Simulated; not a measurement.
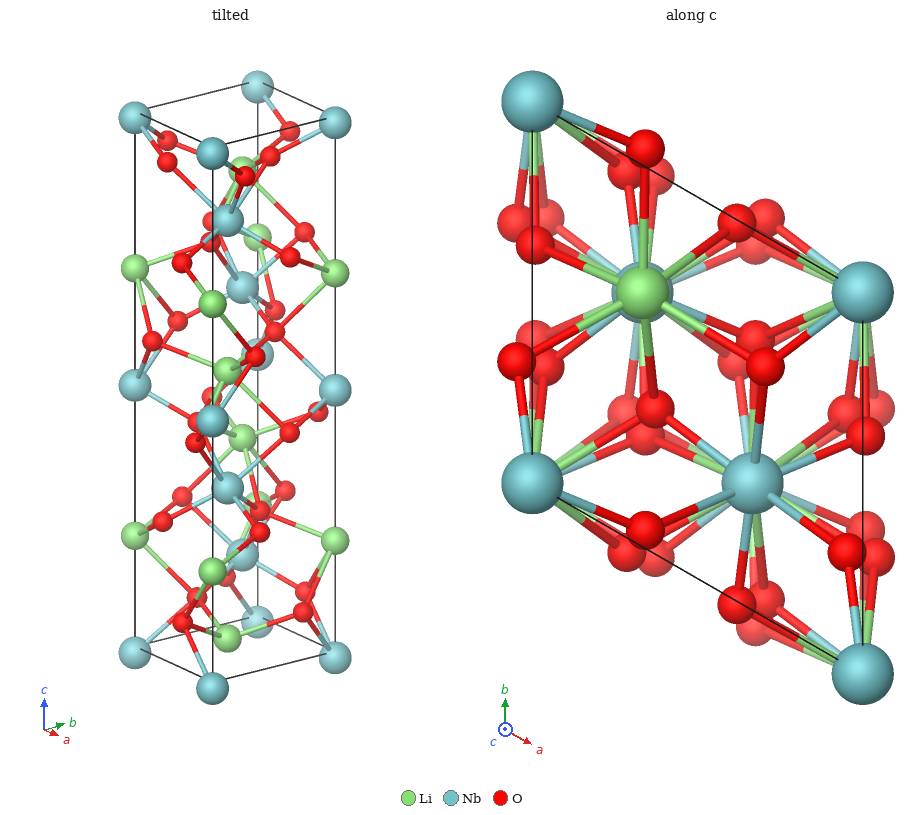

We look at a ball-and-stick model of the crystal slightly off an axis and along the c axis. The lines enclose the conventional unit cell; boundary atoms appear with their images.

LiNbO₃, space group R3c (No. 161), a = 5.190 Å, b = 5.190 Å, c = 14.015 Å, α = 90.00°, β = 90.00°, γ = 120.00°. The structure comes from a structure listed in the Materials Project. Earlier steps of the study, as a rule a relaxation of our own, may have changed the cell and positions, so they can lie some per cent off the listed ones. The program was used for an electronic-structure calculation on it.

This one geometry was computed with an electronic-structure code (DFT, plane waves, PAW) at three levels of theory: r2SCAN, PBE and PBEsol.

Which level gives the highest pressure at this volume, and what does that say about its equilibrium volume?

Highest: PBE (0.0 GPa), which points to the largest equilibrium volume. Lowest, with the smallest volume: PBEsol (-5.1 GPa). Levels within 0.5 GPa of each other can't be told apart.

How does the band gap change with the level of theory?

PBEsol: a gap of 3.50 eV, indirect; PBE: a gap of 3.54 eV, indirect; r2SCAN: a gap of 3.95 eV, indirect.

Collect the results in a table.

| level | cutoff (eV) | k-mesh of the run's cell | gap (eV) | pressure (GPa) |
| --- | --- | --- | --- | --- |
| r2SCAN | 500 | 6×6×4 | 3.95 | -4.2 |
| PBE | 420 | 6×6×4 | 3.54 | 0.0 |
| PBEsol | 420 | 6×6×4 | 3.50 | -5.1 |

Gaps are taken on the k-mesh or band path of each run.

Wall-clock times with 20 atoms in the input: PBEsol single point, 4.8 min; PBE single point, 5 min; r2SCAN single point, 7.3 min. They ran on 4 threads of Intel Xeon at 2.7 GHz. Launch command: `dft run input.yaml --threads 4 --pin off --max-ram 10240MiB --backend cpu --events-out ev --progress --plain --runs-dir out`. The times give a sense of scale, and aren't a controlled comparison. The hosts were shared, so the times are rough. The program was a development build.
